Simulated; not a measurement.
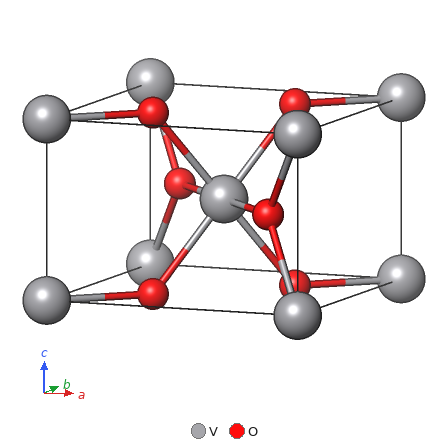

System: VO₂, space group P4_2/mnm (No. 136). The picture shows the conventional cell.

Starting cell:
```
CELL_PARAMETERS angstrom
4.50720 0.00000 0.00000
0.00000 4.50720 0.00000
0.00000 0.00000 3.04445
ATOMIC_POSITIONS crystal
V 0.50000 0.50000 0.50000
V 0.00000 0.00000 0.00000
O 0.20036 0.79964 0.50000
O 0.79964 0.20036 0.50000
O 0.70036 0.70036 0.00000
O 0.29964 0.29964 0.00000
```

Calculation: plane-wave DFT, collinear spins; energies at scaled volumes of the given cell, shape and fractions fixed, counted from the fit's minimum, third-order Birch-Murnaghan fit. Level: rPW86-PBE with rVV10, collinear spin.

- k mesh: 6×6×9
- occupations: Fermi–Dirac
- smearing width: 0.05 eV
- potentials: built-in PAW
- wave cutoff: 420 eV
- density cutoff: 2100 eV

What does the calculation give for the energy and pressure against volume? The volume takes the values 9.69, 9.90, 10.10, 10.31, 10.51, 10.72, 10.93 Å³/atom.

A third-order Birch–Murnaghan fit gives V0 = 10.03 Å³/atom, B0 = 241 GPa and B′ = 4.5. The energy is 9.01 meV/atom at volume 9.69 Å³/atom and 51.94 meV/atom at 10.93 Å³/atom; the lowest computed point is at volume 10.10 Å³/atom (0.44 meV/atom), in a single well. The pressure falls from 8.82 GPa at volume 9.69 Å³/atom to −17.06 GPa at 10.93 Å³/atom, and changes sign near 10.03 Å³/atom.

| volume (Å³/atom) | energy (meV/atom) | pressure (GPa) |
| --- | --- | --- |
| 9.69 | 9.01 | 8.82 |
| 9.90 | 1.27 | 3.21 |
| 10.10 | 0.44 | −1.80 |
| 10.31 | 5.70 | −6.28 |
| 10.51 | 16.41 | −10.29 |
| 10.72 | 31.98 | −13.87 |
| 10.93 | 51.94 | −17.06 |

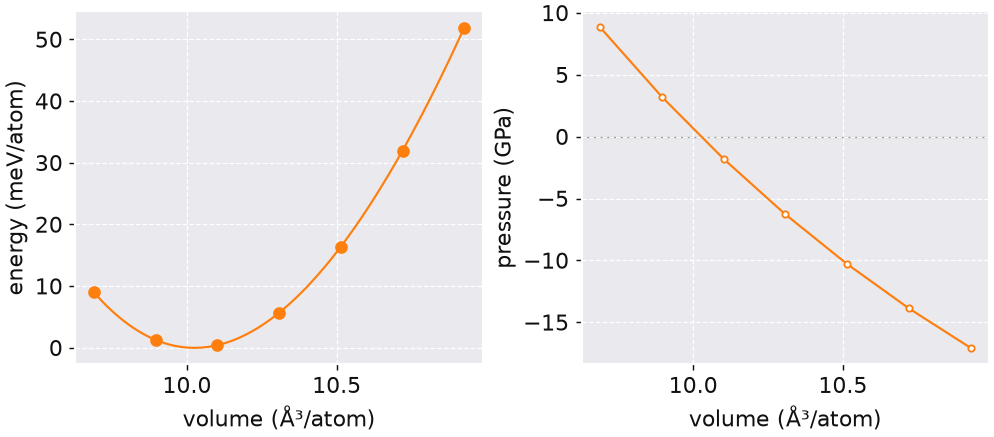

Limits of the calculation: the functional was run on potentials made for another functional; the atomic fractions, and in a volume scan the shape, are frozen while scaling, which makes layered, chain and framework solids too stiff.

The run behind this (6 atoms in its input) took 72 s on 2 threads of Arm Neoverse V1. The host was shared, so the time is rough. The program was a development build.
